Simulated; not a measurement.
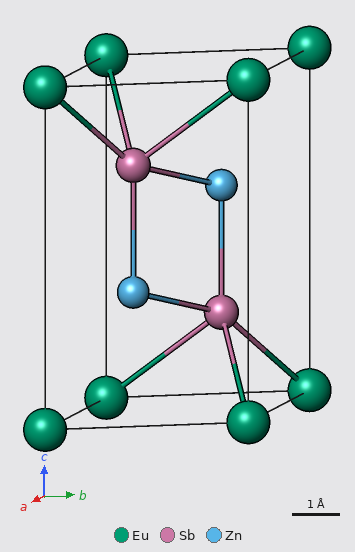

The starting point is crystalline EuZn₂Sb₂ (built on the EuZn2Sb2-type type). Style: ball-and-stick. Shown: the cell of the calculation, slightly off an axis.

The calculation used DFT r2SCAN, scalar-relativistic, plane waves, PAW. Settings: plane-wave cutoff 500 eV; k-point mesh 8 × 8 × 4; occupations gaussian; smearing width 0.05 eV; collinear spin.

Change: The cell is strained by +1.8 % roughly along [1 2 0], +0.3 % along [2 0 1], −1.0 % along [2 −1 −2] (volume +1.0 %) and atoms are displaced by up to 0.06 Å (root mean square over those that move 0.04 Å) relative to the cell: Eu1 0.02 Å along [0 −1 −2], Sb3 0.06 Å roughly along [1 −1 −2], Zn5 0.04 Å along [−2 2 1]. No relaxation follows.

The input:
```yaml
crystal:
  lattice:
    - [4.5018288222, 0.0134766525, 0.0249022122]
    - [-2.2392432877, 3.9611038492, -0.0315511761]
    - [0.0414341624, -0.0366965268, 7.4623485962]
  atoms:
    - { symbol: Eu, position: [-1.00932e-05, -0.0012675377, -0.0022032839], spin: 7.58 }
    - { symbol: Sb, position: [0.6709754006, 0.3317201757, 0.7385216654] }
    - { symbol: Sb, position: [0.3363994483, 0.6616369775, 0.2595787493] }
    - { symbol: Zn, position: [0.6634977528, 0.3370675392, 0.3647495277] }
    - { symbol: Zn, position: [0.3291374915, 0.6708428452, 0.6393533414] }
basis:
  ecutwfc: 500
  ecutrho_ratio: 4
kpoints:
  mp_grid: { grid: [8, 8, 4] }
hamiltonian:
  xc: r2scan
scf:
  occupations: { method: gaussian, width: 0.05 }
output:
  forces: true
  stress: true
  eigenvalues: true
  populations: true
magnetization:
  spin_polarized: true
```

Command:
```bash
dft run input.yaml --threads 4 --pin off --max-ram 7168MiB --backend cpu --events-out ev --progress --plain --runs-dir out
```

### Predict the response.

Among the bonded contacts that change: Sb–Zn 2.701 → 2.674 to 2.785 Å, Sb–Zn 2.782 → 2.790 to 2.834 Å, Eu–Sb 3.281 → 3.250 to 3.299 Å. The space group (tolerance 0.01 Å) goes from P-3m1 (No. 164) to P1 (No. 1). It costs 7.6 meV per atom. Pressure: 0.0 GPa before, −0.7 GPa after. The principal stresses (compression positive) are −0.1 GPa along [3 0 −1], −0.7 GPa along [1 0 1], −1.3 GPa along [1 2 0]. The largest force is 0.43 eV/Å, on Sb3, along [−1 2 2]. The forces point straight back along the displacements (cosine −0.97). The absolute magnetisation stays at 7.19 μB per cell. Both are metals.

Drawn alike, the variant:

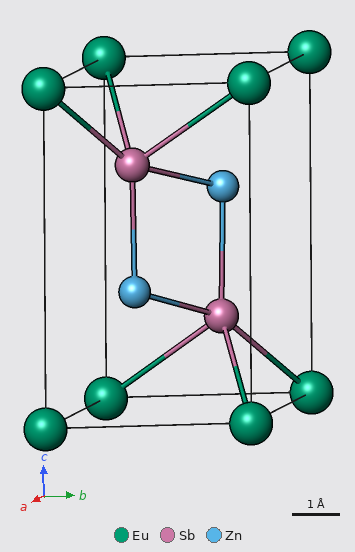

Limits of the set-up: 4f states are treated without a Hubbard U.

Wall time of the runs with 5 atoms in the input: r2SCAN fixed-volume relaxation, 74 s; r2SCAN single point, 2.8 min. They ran on 4 threads of Arm Neoverse V2. Each time covers all that its run computed. The hosts were shared, so the times are rough. The program was a development build.
